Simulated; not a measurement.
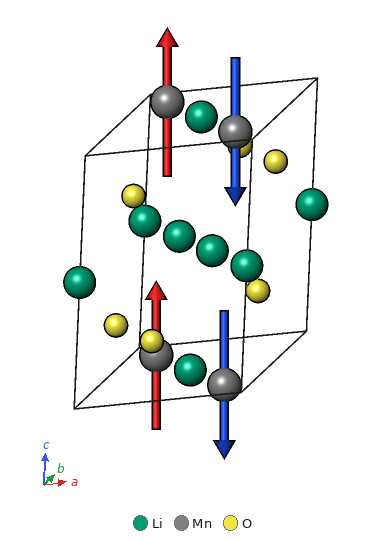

An orthographic spheres-only view of the structure, slightly off an axis. The edges of the simulation cell are marked. Arrows are the site magnetic moments above 0.25 μB (those induced on non-metal atoms are left out); longer means larger, and red and blue are up and down (without spin-orbit coupling the axis itself is arbitrary).

This is the lowest state found for Li₂MnO₃. Electronic-structure method: DFT, PAW plane waves, r2SCAN. Parameters: plane waves up to 500 eV, the zone sampled with 5×5×4 points, Fermi-Dirac smearing of 0.012 eV, collinear spins.

What do the arrows say about the order?

Answer. Antiferromagnetic (within this cell). Site moments: 1 Mn +2.5 μB and 1 Mn −2.5 μB. The net spin moment of the whole cell is 0.0 μB.

Note that this is a structure as deposited in the Crystallography Open Database, scaled to 97.4 % of the listed volume, and that it hasn't been relaxed. A calculation with the program used it as input.

Time and hardware: the run behind this (12 atoms in its input) took 2.6 min of wall time on 2 threads of Arm Neoverse V1, with a peak memory of 1 GiB. The host was shared, so the time is rough. The program was a development build.
